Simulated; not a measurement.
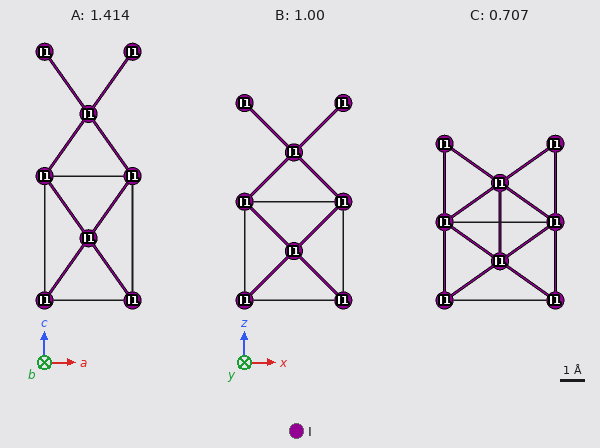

Energy scan for solid I (Im-3m), in which the ratio of the cell's length along z to its lengths across, counted as 1 for the reference, is changed at fixed volume (a tetragonal or Bain path), with the atoms kept at their fractional coordinates. x, y and z are the Cartesian axes of the input. Style: ball-and-stick. Shown: the conventional cell (2 times the calculation's cell), repeated 1 × 2 × 2 with one cell outlined, along the b axis. Lengths and directions refer to the drawn axes.

The calculation used DFT PBE+D3(BJ), scalar-relativistic, plane waves, PAW. Settings: plane-wave cutoff 420 eV; k-point mesh 18 × 18 × 18; occupations gaussian; smearing width 0.15 eV; no spin polarisation. Energies (free energies at the smearing named) are counted from the cell as listed in its source, which wasn't relaxed.

Order these geometries by energy, lowest first.

Lowest first: C (the relative ratio 0.707, −59.6 meV/atom), B (the relative ratio 1.00, 0.0 meV/atom), A (the relative ratio 1.414, 21.6 meV/atom). Over the whole scan: of the computed points the lowest is at the relative ratio 0.707, −59.6 meV/atom. Further local minima among the points: 1.00 (0.0 meV/atom). A local maximum lies at 0.85 (7.0 meV/atom). The energy is still falling at the end of the range, so the minimum along this coordinate lies there or beyond. The end points stand at −59.6 meV/atom (0.707) and 21.6 meV/atom (1.414). The unrelaxed reference is under a pressure of −1.9 GPa. The distortion takes the space group from Im-3m to I4/mmm. At the relative ratio 1.414 the cell of the drawing goes a 4.179 → 3.723 Å, b 4.179 → 3.723 Å, c 4.179 → 5.264 Å.

Limits of the set-up: an odd number of electrons was run without spin polarisation, which fails if the electron would localise.

Time and hardware: 8 of the runs behind this (PBE+D3(BJ) single point) took 4.6 to 12 s of wall time each (median 11 s), on one thread (processor not recorded). The program was a development build.
